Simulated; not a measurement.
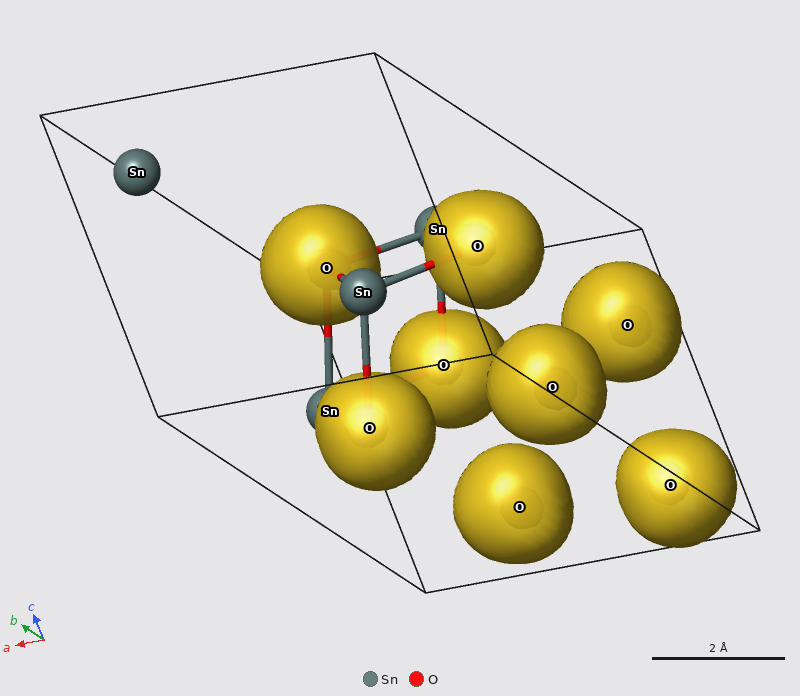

Figure. SnO$_{2}$. Isosurface of the ELF at 0.65 (yellow), seen at an oblique angle. Core shells and regions of very low density are left out. Sticks mark near contacts.

Space group Cm; a cell that goes back to a database of computed crystals (as listed there, or changed since), not necessarily the ambient phase; not relaxed (largest force 1.8 eV/Å); computed pressure about 3 GPa in this cell; PAW files of the earlier set (soft_1).

Level of theory: DFT PBE+D3(BJ), scalar-relativistic, plane waves, PAW.

In a PAW calculation such maps are meaningful between the atoms, not at the nuclei.

```cif
data_structure
_symmetry_space_group_name_H-M 'P 1'
_symmetry_Int_Tables_number 1
_cell_length_a 5.6908
_cell_length_b 5.6908
_cell_length_c 5.6908
_cell_angle_alpha 69.343
_cell_angle_beta 69.343
_cell_angle_gamma 69.343
_cell_volume 155.78
loop_
_atom_site_label
_atom_site_type_symbol
_atom_site_fract_x
_atom_site_fract_y
_atom_site_fract_z
_atom_site_occupancy
Sn1 Sn 0.86720 0.86357 0.86357 1
Sn2 Sn 0.36718 0.36360 0.86358 1
Sn3 Sn 0.36718 0.86358 0.36360 1
Sn4 Sn 0.86720 0.36359 0.36359 1
O1 O 0.13690 0.61334 0.61334 1
O2 O 0.63684 0.11334 0.61333 1
O3 O 0.63684 0.61333 0.11334 1
O4 O 0.57493 0.62514 0.62514 1
O5 O 0.13688 0.11334 0.11334 1
O6 O 0.07486 0.12517 0.62513 1
O7 O 0.07486 0.62513 0.12517 1
O8 O 0.57492 0.12514 0.12514 1
```

Identify the bonds, lone pairs and shells in this picture.

Answer. The ELF exceeds this value in eight regions wrapped around O (the valence shell of each), counted in one cell of 12 atoms. Regions shared between cells count once. Along the contacts the grid gives the following. Sn–O (2.03 Å): the ELF peaks at about 0.80 in the valence shell of O, 0.6 Å from its nucleus, and is about 0.30 at the midpoint; no localised pair shows between them. Sn–O (2.08 Å): the ELF peaks at about 0.80 in the valence shell of O, 0.6 Å from its nucleus, and is about 0.30 at the midpoint (no shared electron pair shows on this line).

Does the calculation give a band gap?

Answer. It is gapped, with a Kohn–Sham gap of 1.4 eV at the computed k-points, an upper bound to the gap of this method.

Run time: the PBE+D3(BJ) single point behind this (12 atoms in its input) took 16 s (wall time) on 4 threads of Intel Xeon 6975P-C (Granite Rapids), with a peak memory of 1 GiB. The command was `dft run input.yaml --threads 4 --pin off --max-ram 8192MiB --backend cpu --events-out ev --progress --plain --runs-dir out`. The host was shared, and the program was a development build.
